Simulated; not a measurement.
System: CuO.

Input file:

```
crystal:
  lattice:
    - [4.160937, 0.0, 0.0]
    - [0.0, 4.160937, 0.0]
    - [0.0, 0.0, 3.887643]
  atoms:
    - { symbol: Cu, position: [0.5, 0.0, 0.5] }
    - { symbol: Cu, position: [0.0, 0.5, 0.5] }
    - { symbol: Cu, position: [0.0, 0.0, 0.0] }
    - { symbol: O, position: [0.0, 0.0, 0.5] }
    - { symbol: O, position: [0.5, 0.0, 0.0] }
    - { symbol: O, position: [0.0, 0.5, 0.0] }
hamiltonian:
  xc: lda
  pseudopotentials: { kind: paw }
kpoints:
  mp_grid: { grid: [7, 7, 7] }
scf:
  occupations: { method: fermi_dirac, width: 0.05 }
output:
  forces: true
  stress: true
  eigenvalues: true
  write_density: true
  write_potential: true
  elf: true
  volumetric_format: npy
relax:
  f_tol: 0.01
  max_steps: 40
  cell: { stress_tol: 0.05 }
```

Run with:

```sh
dft run input.yaml --threads 2 --pin off --max-ram 5632MiB --backend cpu --events-out ev --progress --plain --runs-dir out
```

Below, planes, directions and counts refer to the conventional cell (a = 4.04 Å, b = 4.04 Å, c = 3.81 Å, α = 90.00°, β = 90.00°, γ = 90.00°).

The fields are those of the relaxed geometry.

Space group P4/mmm; a cell that goes back to a database of computed crystals (as listed there, or changed since), not necessarily the ambient phase.

Method: Kohn-Sham DFT of a periodic cell, LDA, built-in PAW.

Question: What can the converged valence pseudo-density and electron localisation function tell about the bonding?

Answer: Cu–O (1.90 Å): ρ is about 0.74 e/Å³ halfway; the ELF peaks at about 0.80 in the valence shell of O, 0.6 Å from its nucleus, and is about 0.20 at the midpoint: no shared electron pair shows on this line.

Question: Metal or insulator at this level of theory?

Answer: It has no gap at the Fermi level in this calculation; for some compounds with open d or f shells that is a failure of the functional, or of the magnetic order tried, and not a property.

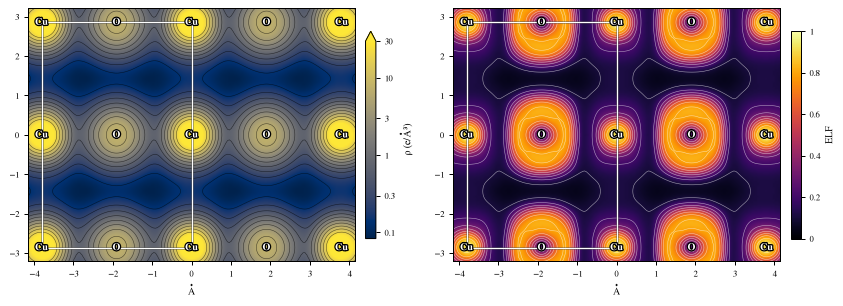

Computed valence pseudo-density and electron localisation function on the (110) plane of the conventional cell, in this order. 

Time and hardware: the LDA cell relaxation behind this (6 atoms in its input) took 32 s of wall time on 2 threads of AMD EPYC 7R13 (Zen 3), with a peak memory of 0.44 GiB. The host was shared with other jobs. The program was a development build.
